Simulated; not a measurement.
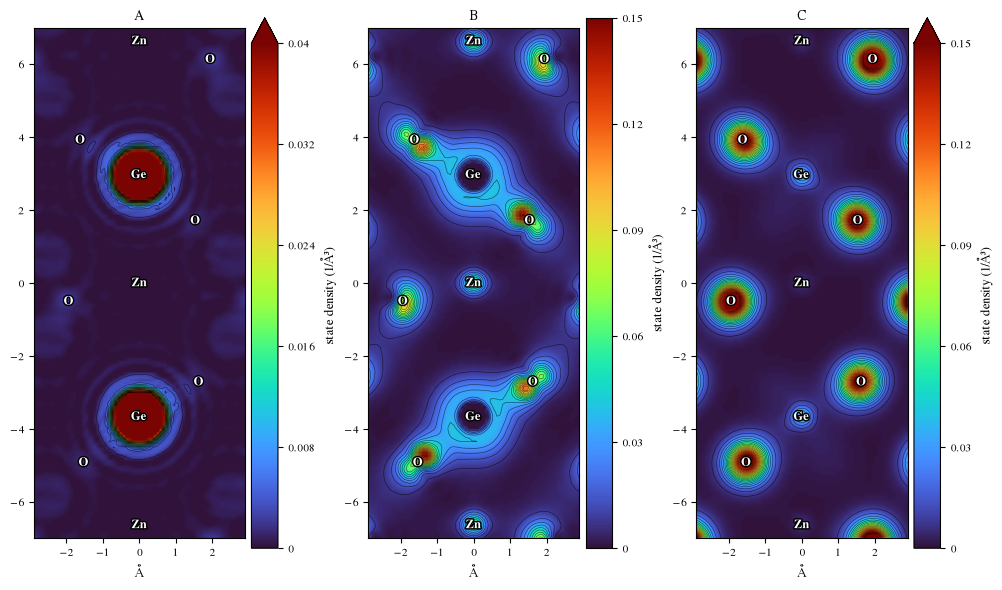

ZnGeO3: densities of the states in three energy windows, on the (100) plane of the conventional cell.

Space group R3c. The cell comes from a database of computed structures, not from a measurement.

Level of theory: DFT PBE, scalar-relativistic, plane waves, PAW.

In a PAW calculation such maps are meaningful between the atoms, not at the nuclei.

```
Zn Ge O
1.0
     5.09373    0.00000    0.00000
    -2.54687    4.41130    0.00000
     0.00000    0.00000   13.26294
Zn Ge O
6 6 18
Direct
  0.66667 0.33333 0.61086
  0.33333 0.66667 0.94420
  0.00000 0.00000 0.27753
  0.00000 0.00000 0.77753
  0.66667 0.33333 0.11086
  0.33333 0.66667 0.44420
  0.66667 0.33333 0.83446
  0.00000 0.00000 0.50112
  0.33333 0.66667 0.16779
  0.66667 0.33333 0.33446
  0.33333 0.66667 0.66779
  0.00000 0.00000 0.00112
  0.98773 0.37471 0.73958
  0.32106 0.04137 0.40625
  0.65440 0.70804 0.07292
  0.38698 0.01227 0.73958
  0.72031 0.67894 0.40625
  0.05364 0.34560 0.07292
  0.95863 0.27969 0.40625
  0.62529 0.61302 0.73958
  0.29196 0.94636 0.07292
  0.95863 0.67894 0.90625
  0.62529 0.01227 0.23958
  0.29196 0.34560 0.57292
  0.72031 0.04137 0.90625
  0.38698 0.37471 0.23958
  0.05364 0.70804 0.57292
  0.32106 0.27969 0.90625
  0.98773 0.61302 0.23958
  0.65440 0.94636 0.57292
```

### The windows, about the valence-band maximum, are −24.19 to −23.87 eV, −19.6 to −16.3 eV and −10.2 to −6.8 eV. Which panel shows which?

Panel A: −24.19 to −23.87 eV, a separate group of bands (semicore or deep states), mainly Ge 3d (over 95 %).
Panel B: −10.2 to −6.8 eV, the lower third of the upper valence band, mainly O 2p (55 %) and Ge 4s (30 %).
Panel C: −19.6 to −16.3 eV, a separate group of bands (semicore or deep states), mainly O 2s (80 %) and Ge 4p (10 %).
The characters are Löwdin shares on a minimal set of atomic orbitals.

Cost of the run: 15 s on 2 threads of Arm Neoverse N1 (shared host), peak memory 0.43 GiB.
